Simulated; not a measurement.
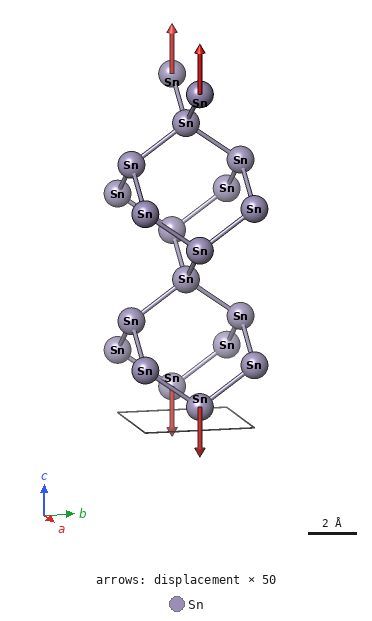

A relaxation of a slab of composition Sn (cut from the Fd-3m phase). The starting structure is drawn; red arrows show the displacements, magnified 50 times.

Style: ball-and-stick. Shown: the cell of the calculation, outlined in the plane, without the vacuum, slightly off an axis.

Case: (1 0 0) slab, atoms relaxed. The slab is the (1 0 0) face of Sn.

Computed with DFT PBE, scalar-relativistic, plane waves, PAW.

Input
```yaml
crystal:
  lattice:
    - [4.7067117298, 0.0, 0.0]
    - [0.0, 4.7067117298, 0.0]
    - [0.0, 0.0, 28.3125911249]
  atoms:
    - { symbol: Sn, position: [0.0, 0.5, 0.2648998097] }
    - { symbol: Sn, position: [0.0, 0.0, 0.3236748572] }
    - { symbol: Sn, position: [0.5, 0.0, 0.3824499048] }
    - { symbol: Sn, position: [0.5, 0.5, 0.4412249524] }
    - { symbol: Sn, position: [0.0, 0.5, 0.5] }
    - { symbol: Sn, position: [0.0, 0.0, 0.5587750476] }
    - { symbol: Sn, position: [0.5, 0.0, 0.6175500952] }
    - { symbol: Sn, position: [0.5, 0.5, 0.6763251428] }
    - { symbol: Sn, position: [0.0, 0.5, 0.7351001903] }
basis:
  ecutwfc: 420
kpoints:
  mp_grid: { grid: [8, 8, 1] }
hamiltonian:
  xc: pbe
scf:
  occupations: { method: gaussian, width: 0.1 }
output:
  forces: true
  eigenvalues: true
  write_density: true
  write_potential: true
  elf: true
  volumetric_format: npy
relax:
  adjacent_minimum: "off"
  f_tol: 0.02
  max_steps: 60
efield:
  axis: 3
  dipole_correction: true
  ramp_width: 0.04
```

Run as
```bash
dft run input.yaml --threads 1 --pin off --max-ram 2560MiB --backend cpu --events-out ev --progress --plain --runs-dir out
```

### Describe the change and its energy.

The largest moves, 0.043 Å, are those of Sn1 and Sn9. Sn1 goes along the normal (−c). The cell doesn't change. Among the contacts that change: Sn1–Sn2 2.882 → 2.906 Å. The energy falls by 5.5 meV per cell of the calculation in 2 accepted moves (3 points after the start). The largest force component goes from 0.14 to 0.0061 eV/Å. 1 step only repeated the SCF at the same geometry.

The PBE relaxation behind this (9 atoms in its input) took 6.8 min of wall time on one thread of Intel Xeon Platinum 8375C (Ice Lake), with a peak memory of 1.2 GiB. The host was shared with other jobs. The program was a development build.
